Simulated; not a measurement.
Run report: Ba2SrTi3O9, geometry relaxation (part 3 of 3)

Continued. System: Ba2SrTi3O9 (15 atoms in the cell). Method: DFT r2SCAN, scalar-relativistic, plane waves, PAW, no spin polarisation; cutoff 500 eV, 6×6×8 k-mesh, Gaussian smearing of 0.02 eV. The structure derives from a Materials Project entry.

Geometry of the input (Å; fractional positions):
```
2.8222  -8.4548  0.0000
2.8222  8.4548  0.0000
0.0000  0.0000  4.0980
Ba 0.6670  0.3330  0.9950
Ba 0.3330  0.6670  0.9950
Sr 0.0000  0.0000  0.0048
Ti 0.1647  0.8353  0.5137
Ti 0.8353  0.1647  0.5137
Ti 0.5000  0.5000  0.5143
O  0.1626  0.8374  0.9645
O  0.8374  0.1626  0.9645
O  0.5000  0.5000  0.9644
O  0.3288  0.1653  0.4730
O  0.0000  0.5000  0.4781
O  0.6712  0.8347  0.4730
O  0.8347  0.6712  0.4730
O  0.5000  0.0000  0.4781
O  0.1653  0.3288  0.4730
```

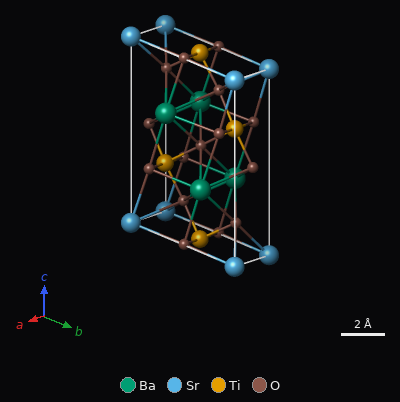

The geometry at step 6 of the log (ball-and-stick view of the reduced cell, seen slightly off an axis).

### Log, continued
```
  k-point 1: bands = ["-48.8746", "-48.8737", "-48.8498", "-24.1159", "-24.1118", "-24.0897", "-24.0787", "-24.0729", "-24.0687", "-24.0655", "-24.0207", "-24.0159", "-23.8942", "-15.5228", "-15.3999", "-8.2300", "-8.0527", "-7.9327", "-7.5195", "-7.4435", "-7.4433", "-7.3297", "-7.3274", "-7.2825", "-5.2284", "-5.2101", "-5.1208", "-0.5261", "-0.4054", "-0.3991", "-0.3742", "-0.1653", "-0.1375", "5.7392", "5.8238", "6.1904", "6.2017", "6.2317", "6.4515", "6.8529", "6.8948", "7.0252", "7.1826", "7.3152", "7.3480", "7.3795", "7.7105", "7.7206", "8.2622", "8.2629", "8.4669", "8.5870", "8.6412", "8.6897", "8.8526", "8.9769", "9.3372", "9.3845", "9.5054", "9.5349", "12.1416", "12.7112", "12.7127", "13.5283", "13.5458", "13.6299", "13.7247", "13.9150", "13.9873", "14.3978", "14.9138", "15.4838", "15.5153", "15.7326", "15.9504"]
  k-point 2: bands = ["-48.8743", "-48.8734", "-48.8496", "-24.1370", "-24.1298", "-24.1090", "-24.0739", "-24.0721", "-24.0678", "-24.0647", "-24.0200", "-24.0152", "-23.8892", "-15.4842", "-15.3748", "-8.2732", "-7.8751", "-7.7677", "-7.4578", "-7.4328", "-7.3779", "-7.3457", "-7.3321", "-7.2426", "-5.2834", "-5.1783", "-5.1694", "-0.6969", "-0.5318", "-0.5095", "-0.4232", "-0.2306", "-0.1601", "5.7399", "5.8047", "6.1901", "6.2272", "6.2880", "6.3946", "6.3950", "6.7408", "6.7905", "6.9213", "6.9946", "7.2078", "7.2835", "7.3172", "7.3648", "7.9952", "8.0008", "8.2165", "8.3923", "8.8986", "8.9395", "9.0597", "9.0687", "9.2811", "9.2926", "9.4724", "9.4767", "12.1838", "13.2114", "13.2115", "13.7996", "13.8217", "13.8367", "13.9024", "13.9947", "14.0421", "14.3964", "15.6705", "16.3834", "16.4287", "16.4744", "16.6460"]
  k-point 64: bands = ["-48.8739", "-48.8730", "-48.8491", "-24.1631", "-24.1582", "-24.1353", "-24.0825", "-24.0819", "-24.0446", "-24.0396", "-24.0313", "-24.0216", "-23.8834", "-15.4265", "-15.3408", "-8.2057", "-8.0386", "-7.4172", "-7.3769", "-7.3704", "-7.3460", "-7.3193", "-7.1607", "-7.1542", "-5.3983", "-5.2374", "-5.1319", "-0.9217", "-0.8096", "-0.7749", "-0.4543", "-0.1807", "-0.0780", "5.2625", "5.6094", "5.6142", "5.8292", "5.8603", "6.3076", "6.4844", "6.5069", "6.6480", "6.9344", "6.9435", "6.9615", "6.9733", "7.0952", "7.3752", "7.4858", "8.1631", "8.2153", "8.7360", "8.7445", "8.7613", "8.8121", "8.8182", "8.9124", "9.6596", "9.6653", "9.8811", "13.0086", "13.0749", "13.8405", "13.8936", "13.8995", "13.9216", "14.4848", "14.4911", "14.5395", "15.5102", "15.5177", "17.0080", "17.0093", "17.0653", "17.3328"]
--- Relaxed structure (9 steps of the walk, 9 accepted, 1 SCFs on fresh bases) ---
  F+E_penalty+E_count = -28142.31424689 eV   max|allowed force component| = 2.848e-3 eV/Å   (the final SCF, on the basis selected at the relaxed cell)
  cell:  # Å, volume = 189.1867 Å³
    - [2.7964737539751954, -8.378240553461318, 0.0]
    - [2.7964737539751954, 8.378240553461318, 0.0]
    - [0.0, 0.0, 4.037355761920075]
  atoms:
    - { symbol: Ba, position: [0.6669943774201392, 0.33300562257986077, 0.9945872596283004] }
    - { symbol: Ba, position: [0.33300562257986077, 0.6669943774201392, 0.9945872596283004] }
    - { symbol: Sr, position: [8.764117589026729e-21, -1.0684958570013427e-20, 0.006551931226531496] }
    - { symbol: Ti, position: [0.16475935033470868, 0.8352406496652913, 0.5104064147723172] }
    - { symbol: Ti, position: [0.8352406496652913, 0.16475935033470868, 0.5104064147723172] }
    - { symbol: Ti, position: [0.5, 0.5, 0.510706376006327] }
    - { symbol: O, position: [0.16294766254891468, 0.8370523374510855, 0.966449085622219] }
    - { symbol: O, position: [0.8370523374510855, 0.16294766254891468, 0.966449085622219] }
    - { symbol: O, position: [0.5, 0.5, 0.9656842387617329] }
    - { symbol: O, position: [0.32861158268669, 0.16513920501736842, 0.47347742813438765] }
    - { symbol: O, position: [2.7755575615628914e-17, 0.5, 0.47913011071109096] }
    - { symbol: O, position: [0.6713884173133099, 0.8348607949826315, 0.47347742813438765] }
    - { symbol: O, position: [0.8348607949826315, 0.6713884173133099, 0.47347742813438765] }
    - { symbol: O, position: [0.5, 2.7755575615628914e-17, 0.47913011071109096] }
    - { symbol: O, position: [0.16513920501736842, 0.32861158268669, 0.47347742813438765] }
```

### Trajectory as extended XYZ (Å, eV, eV/Å), 10 frames, from step=1 to step=10
```
15
Lattice="2.8222 -8.4548 0.0000 2.8222 8.4548 0.0000 0.0000 0.0000 4.0980" Properties=species:S:1:pos:R:3:forces:R:3 step=1 energy=-28142.21470 pressure_GPa=-5.09
Ba    2.8222   -2.8237    4.0775    0.0000  -0.0002   0.0667
Ba    2.8222    2.8237    4.0775    0.0000   0.0002   0.0667
Sr    0.0000    0.0000    0.0198    0.0000   0.0000   0.1131
Ti    2.8222    5.6703    2.1053    0.0000   0.0351   0.1361
Ti    2.8222   -5.6703    2.1053    0.0000  -0.0351   0.1361
Ti    2.8222    0.0000    2.1075    0.0000   0.0000   0.1229
O     2.8222    5.7053    3.9525    0.0000  -0.0334  -0.2827
O     2.8222   -5.7053    3.9525    0.0000   0.0334  -0.2827
O     2.8222    0.0000    3.9521    0.0000   0.0000  -0.3070
O     1.3943   -1.3822    1.9382    0.0060  -0.0197   0.0329
O     1.4111    4.2274    1.9594    0.0000   0.0000   0.0490
O     4.2501    1.3822    1.9382   -0.0060   0.0197   0.0329
O     4.2501   -1.3822    1.9382   -0.0060  -0.0197   0.0329
O     1.4111   -4.2274    1.9594    0.0000   0.0000   0.0490
O     1.3943    1.3822    1.9382    0.0060   0.0197   0.0329
15
Lattice="2.7916 -8.3629 0.0000 2.7916 8.3629 0.0000 0.0000 0.0000 4.0424" Properties=species:S:1:pos:R:3:forces:R:3 step=2 energy=-28142.30773 pressure_GPa=0.76
Ba    2.7916   -2.7950    4.0475    0.0000   0.0124  -0.1873
Ba    2.7916    2.7950    4.0475    0.0000  -0.0124  -0.1873
Sr    0.0000    0.0000    0.0516    0.0000   0.0000  -0.0650
Ti    2.7916    5.6062    2.0689    0.0000  -0.0110  -0.0056
Ti    2.7916   -5.6062    2.0689    0.0000   0.0110  -0.0056
Ti    2.7916    0.0000    2.0652    0.0000   0.0000   0.0205
O     2.7916    5.6362    3.9006    0.0000   0.0197   0.0276
O     2.7916   -5.6362    3.9006    0.0000  -0.0197   0.0276
O     2.7916    0.0000    3.8940    0.0000   0.0000   0.0404
O     1.3817   -1.3710    1.9012   -0.0397   0.0433   0.0508
O     1.3958    4.1814    1.9280    0.0000   0.0000   0.0654
O     4.2015    1.3710    1.9012    0.0397  -0.0433   0.0508
O     4.2015   -1.3710    1.9012    0.0397   0.0433   0.0508
O     1.3958   -4.1814    1.9280    0.0000   0.0000   0.0654
O     1.3817    1.3710    1.9012   -0.0397  -0.0433   0.0508
15
Lattice="2.7935 -8.3701 0.0000 2.7935 8.3701 0.0000 0.0000 0.0000 4.0470" Properties=species:S:1:pos:R:3:forces:R:3 step=3 energy=-28142.31238 pressure_GPa=0.18
Ba    2.7935   -2.7918    4.0119    0.0000  -0.0349   0.1305
Ba    2.7935    2.7918    4.0119    0.0000   0.0349   0.1305
Sr    0.0000    0.0000    0.0397    0.0000   0.0000   0.0097
Ti    2.7935    5.6118    2.0775    0.0000  -0.0137  -0.1422
Ti    2.7935   -5.6118    2.0775    0.0000   0.0137  -0.1422
Ti    2.7935    0.0000    2.0794    0.0000   0.0000  -0.1284
O     2.7935    5.6433    3.9100    0.0000  -0.0019  -0.0207
O     2.7935   -5.6433    3.9100    0.0000   0.0019  -0.0207
O     2.7935    0.0000    3.9093    0.0000   0.0000  -0.0268
O     1.3786   -1.3675    1.9129    0.0226  -0.0079   0.0333
O     1.3967    4.1851    1.9344    0.0000   0.0000   0.0378
O     4.2084    1.3675    1.9129   -0.0226   0.0079   0.0333
O     4.2084   -1.3675    1.9129   -0.0226  -0.0079   0.0333
O     1.3967   -4.1851    1.9344    0.0000   0.0000   0.0378
O     1.3786    1.3675    1.9129    0.0226   0.0079   0.0333
15
Lattice="2.7955 -8.3752 0.0000 2.7955 8.3752 0.0000 0.0000 0.0000 4.0504" Properties=species:S:1:pos:R:3:forces:R:3 step=4 energy=-28142.31597 pressure_GPa=-0.13
Ba    2.7955   -2.7979    4.0320    0.0000   0.0105  -0.0012
Ba    2.7955    2.7979    4.0320    0.0000  -0.0105  -0.0012
Sr    0.0000    0.0000    0.0401    0.0000   0.0000  -0.0150
Ti    2.7955    5.6152    2.0741    0.0000   0.0206  -0.0315
Ti    2.7955   -5.6152    2.0741    0.0000  -0.0206  -0.0315
Ti    2.7955    0.0000    2.0747    0.0000   0.0000  -0.0248
O     2.7955    5.6474    3.9073    0.0000  -0.0070   0.0350
O     2.7955   -5.6474    3.9073    0.0000   0.0070   0.0350
O     2.7955    0.0000    3.9052    0.0000   0.0000   0.0199
O     1.3805   -1.3691    1.9137    0.0031  -0.0104   0.0037
O     1.3978    4.1876    1.9391    0.0000   0.0000   0.0000
O     4.2106    1.3691    1.9137   -0.0031   0.0104   0.0037
O     4.2106   -1.3691    1.9137   -0.0031  -0.0104   0.0037
O     1.3978   -4.1876    1.9391    0.0000   0.0000   0.0000
O     1.3805    1.3691    1.9137    0.0031   0.0104   0.0037
15
Lattice="2.7955 -8.3753 0.0000 2.7955 8.3753 0.0000 0.0000 0.0000 4.0495" Properties=species:S:1:pos:R:3:forces:R:3 step=5 energy=-28142.31617 pressure_GPa=-0.13
Ba    2.7955   -2.7979    4.0308    0.0000   0.0092  -0.0022
Ba    2.7955    2.7979    4.0308    0.0000  -0.0092  -0.0022
Sr    0.0000    0.0000    0.0393    0.0000   0.0000  -0.0159
Ti    2.7955    5.6154    2.0727    0.0000   0.0160  -0.0218
Ti    2.7955   -5.6154    2.0727    0.0000  -0.0160  -0.0218
Ti    2.7955    0.0000    2.0735    0.0000   0.0000  -0.0163
O     2.7955    5.6474    3.9072    0.0000  -0.0061   0.0284
O     2.7955   -5.6474    3.9072    0.0000   0.0061   0.0284
O     2.7955    0.0000    3.9050    0.0000   0.0000   0.0138
O     1.3805   -1.3692    1.9137    0.0039  -0.0082   0.0028
O     1.3978    4.1876    1.9389    0.0000   0.0000  -0.0011
O     4.2106    1.3692    1.9137   -0.0039   0.0082   0.0028
O     4.2106   -1.3692    1.9137   -0.0039  -0.0082   0.0028
O     1.3978   -4.1876    1.9389    0.0000   0.0000  -0.0011
O     1.3805    1.3692    1.9137    0.0039   0.0082   0.0028
15
Lattice="2.7958 -8.3759 0.0000 2.7958 8.3759 0.0000 0.0000 0.0000 4.0398" Properties=species:S:1:pos:R:3:forces:R:3 step=6 energy=-28142.31706 pressure_GPa=0.02
Ba    2.7958   -2.7980    4.0188    0.0000   0.0021  -0.0018
Ba    2.7958    2.7980    4.0188    0.0000  -0.0021  -0.0018
Sr    0.0000    0.0000    0.0275    0.0000   0.0000   0.0025
Ti    2.7958    5.6163    2.0631    0.0000  -0.0053  -0.0001
Ti    2.7958   -5.6163    2.0631    0.0000   0.0053  -0.0001
Ti    2.7958    0.0000    2.0641    0.0000   0.0000  -0.0038
O     2.7958    5.6468    3.9040    0.0000   0.0004  -0.0086
O     2.7958   -5.6468    3.9040    0.0000  -0.0004  -0.0086
O     2.7958    0.0000    3.9004    0.0000   0.0000  -0.0059
O     1.3807   -1.3694    1.9116   -0.0028   0.0018   0.0066
O     1.3979    4.1879    1.9357    0.0000   0.0000   0.0005
O     4.2108    1.3694    1.9116    0.0028  -0.0018   0.0066
O     4.2108   -1.3694    1.9116    0.0028   0.0018   0.0066
O     1.3979   -4.1879    1.9357    0.0000   0.0000   0.0005
O     1.3807    1.3694    1.9116   -0.0028  -0.0018   0.0066
15
Lattice="2.7963 -8.3779 0.0000 2.7963 8.3779 0.0000 0.0000 0.0000 4.0377" Properties=species:S:1:pos:R:3:forces:R:3 step=7 energy=-28142.31711 pressure_GPa=0.00
Ba    2.7963   -2.7980    4.0156    0.0000  -0.0033   0.0008
Ba    2.7963    2.7980    4.0156    0.0000   0.0033   0.0008
Sr    0.0000    0.0000    0.0275    0.0000   0.0000  -0.0026
Ti    2.7963    5.6175    2.0606    0.0000  -0.0076   0.0045
Ti    2.7963   -5.6175    2.0606    0.0000   0.0076   0.0045
Ti    2.7963    0.0000    2.0623    0.0000   0.0000  -0.0021
O     2.7963    5.6478    3.9022    0.0000   0.0005  -0.0017
O     2.7963   -5.6478    3.9022    0.0000  -0.0005  -0.0017
O     2.7963    0.0000    3.8991    0.0000   0.0000   0.0009
O     1.3807   -1.3695    1.9117    0.0028   0.0030  -0.0003
O     1.3981    4.1890    1.9346    0.0000   0.0000  -0.0015
O     4.2119    1.3695    1.9117   -0.0028  -0.0030  -0.0003
O     4.2119   -1.3695    1.9117   -0.0028   0.0030  -0.0003
O     1.3981   -4.1890    1.9346    0.0000   0.0000  -0.0015
O     1.3807    1.3695    1.9117    0.0028  -0.0030  -0.0003
15
Lattice="2.7965 -8.3784 0.0000 2.7965 8.3784 0.0000 0.0000 0.0000 4.0372" Properties=species:S:1:pos:R:3:forces:R:3 step=8 energy=-28142.31711 pressure_GPa=-0.01
Ba    2.7965   -2.7985    4.0151    0.0000   0.0042   0.0007
Ba    2.7965    2.7985    4.0151    0.0000  -0.0042   0.0007
Sr    0.0000    0.0000    0.0267    0.0000   0.0000  -0.0007
Ti    2.7965    5.6175    2.0604    0.0000   0.0066   0.0018
Ti    2.7965   -5.6175    2.0604    0.0000  -0.0066   0.0018
Ti    2.7965    0.0000    2.0618    0.0000   0.0000  -0.0012
O     2.7965    5.6480    3.9018    0.0000  -0.0008  -0.0016
O     2.7965   -5.6480    3.9018    0.0000   0.0008  -0.0016
O     2.7965    0.0000    3.8988    0.0000   0.0000   0.0000
O     1.3810   -1.3695    1.9116   -0.0044  -0.0046   0.0003
O     1.3983    4.1892    1.9343    0.0000   0.0000  -0.0008
O     4.2121    1.3695    1.9116    0.0044   0.0046   0.0003
O     4.2121   -1.3695    1.9116    0.0044  -0.0046   0.0003
O     1.3983   -4.1892    1.9343    0.0000   0.0000  -0.0008
O     1.3810    1.3695    1.9116   -0.0044   0.0046   0.0003
15
Lattice="2.7965 -8.3782 0.0000 2.7965 8.3782 0.0000 0.0000 0.0000 4.0374" Properties=species:S:1:pos:R:3:forces:R:3 step=9 energy=-28142.31711 pressure_GPa=-0.00
Ba    2.7965   -2.7982    4.0155    0.0000   0.0005  -0.0002
Ba    2.7965    2.7982    4.0155    0.0000  -0.0005  -0.0002
Sr    0.0000    0.0000    0.0265    0.0000   0.0000   0.0007
Ti    2.7965    5.6175    2.0607    0.0000   0.0007   0.0005
Ti    2.7965   -5.6175    2.0607    0.0000  -0.0007   0.0005
Ti    2.7965    0.0000    2.0619    0.0000   0.0000  -0.0022
O     2.7965    5.6478    3.9019    0.0000   0.0000  -0.0002
O     2.7965   -5.6478    3.9019    0.0000   0.0000  -0.0002
O     2.7965    0.0000    3.8988    0.0000   0.0000   0.0006
O     1.3808   -1.3696    1.9116    0.0009   0.0010   0.0005
O     1.3982    4.1891    1.9344    0.0000   0.0000  -0.0008
O     4.2122    1.3696    1.9116   -0.0009  -0.0010   0.0005
O     4.2122   -1.3696    1.9116   -0.0009   0.0010   0.0005
O     1.3982   -4.1891    1.9344    0.0000   0.0000  -0.0008
O     1.3808    1.3696    1.9116    0.0009  -0.0010   0.0005
15
Lattice="2.7965 -8.3782 0.0000 2.7965 8.3782 0.0000 0.0000 0.0000 4.0374" Properties=species:S:1:pos:R:3:forces:R:3 step=10 energy=-28142.31425 pressure_GPa=0.01
Ba    2.7965   -2.7982    4.0155    0.0000   0.0005  -0.0003
Ba    2.7965    2.7982    4.0155    0.0000  -0.0005  -0.0003
Sr    0.0000    0.0000    0.0265    0.0000   0.0000   0.0006
Ti    2.7965    5.6175    2.0607    0.0000   0.0006  -0.0001
Ti    2.7965   -5.6175    2.0607    0.0000  -0.0006  -0.0001
Ti    2.7965    0.0000    2.0619    0.0000   0.0000  -0.0029
O     2.7965    5.6478    3.9019    0.0000  -0.0001   0.0004
O     2.7965   -5.6478    3.9019    0.0000   0.0001   0.0004
O     2.7965    0.0000    3.8988    0.0000   0.0000   0.0012
O     1.3808   -1.3696    1.9116    0.0009   0.0011   0.0005
O     1.3982    4.1891    1.9344    0.0000   0.0000  -0.0007
O     4.2122    1.3696    1.9116   -0.0009  -0.0011   0.0005
O     4.2122   -1.3696    1.9116   -0.0009   0.0011   0.0005
O     1.3982   -4.1891    1.9344    0.0000   0.0000  -0.0007
O     1.3808    1.3696    1.9116    0.0009  -0.0011   0.0005
```

### Key numbers

| quantity | value |
| --- | --- |
| outcome | converged |
| space group (tolerance 0.01 Å) | Cmm2 (35) |
| electrons treated | 120 |
| free energy | −28142.3142 eV |
| Fermi energy | 11.003 eV |
| gap on the k-point mesh | 2.24 eV |
| pressure | 0.01 GPa |
| final volume | 189.19 Å³ |
| largest force (length of the vector) at the end | 0.003 eV/Å |
| final cell | a = 8.833 Å, b = 8.833 Å, c = 4.037 Å, α = 90.00°, β = 90.00°, γ = 143.08° |
| hardware | 4 threads of Intel Xeon @ 2.50GHz (Skylake/Cascade Lake), 189 GiB of memory available, shared host |
| wall time | 17 min (CPU time 65 min) |
| peak memory | 2 GiB |
